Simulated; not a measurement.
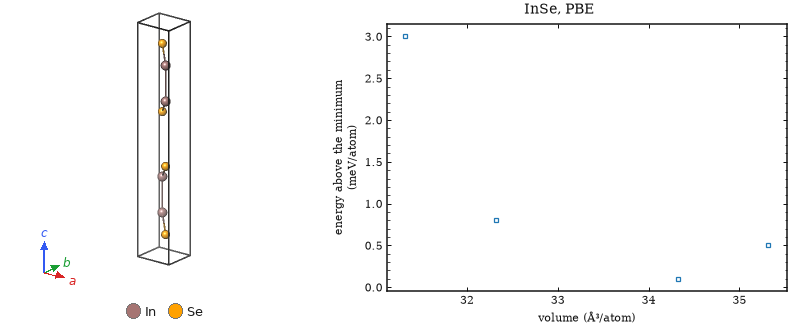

Plotted: energy above the minimum against volume for InSe, space group P6_3/mmc (No. 194). The conventional cell is drawn beside the plot.

Structure:
```
In Se
1.0
     4.08963    0.00000    0.00000
    -2.04481    3.54172    0.00000
     0.00000    0.00000   18.40302
In Se
4 4
Direct
  0.33333 0.66667 0.17323
  0.66667 0.33333 0.67323
  0.33333 0.66667 0.32677
  0.66667 0.33333 0.82677
  0.33333 0.66667 0.60417
  0.66667 0.33333 0.10417
  0.33333 0.66667 0.89583
  0.66667 0.33333 0.39583
```

Computed with an electronic-structure code: third-order Birch-Murnaghan fit to density functional energies at scaled volumes of the given relaxed cell, shape and atoms relaxed at each volume; energies count from the fitted minimum; plane waves with PAW datasets, Γ-centred k mesh. Level: PBE, no spin polarisation.

- wave cutoff: 420 eV
- k mesh: 12×12×2
- occupations: Gaussian
- smearing width: 0.02 eV

The point at volume 33.319 Å³/atom is left out of the plot. What does the calculation give there?

| volume (Å³/atom) | energy above the minimum (meV/atom) |
| --- | --- |
| 33.319 | 0.1 |

Limits of the calculation: a crossing between the sampled k points may be missed; pressure derivative unusual; weakly bound, no dispersion correction.

Wall times with 8 atoms in the input, where recorded: PBE fixed-volume relaxation (4 runs), 83 s to 2 min each on 2 threads of Arm Neoverse V2; PBE cell relaxation, 2.2 min on 2 threads of AMD EPYC 7R43 (Zen 3). This isn't a like-for-like benchmark. The hosts were shared, so the times are rough. The program was a development build.
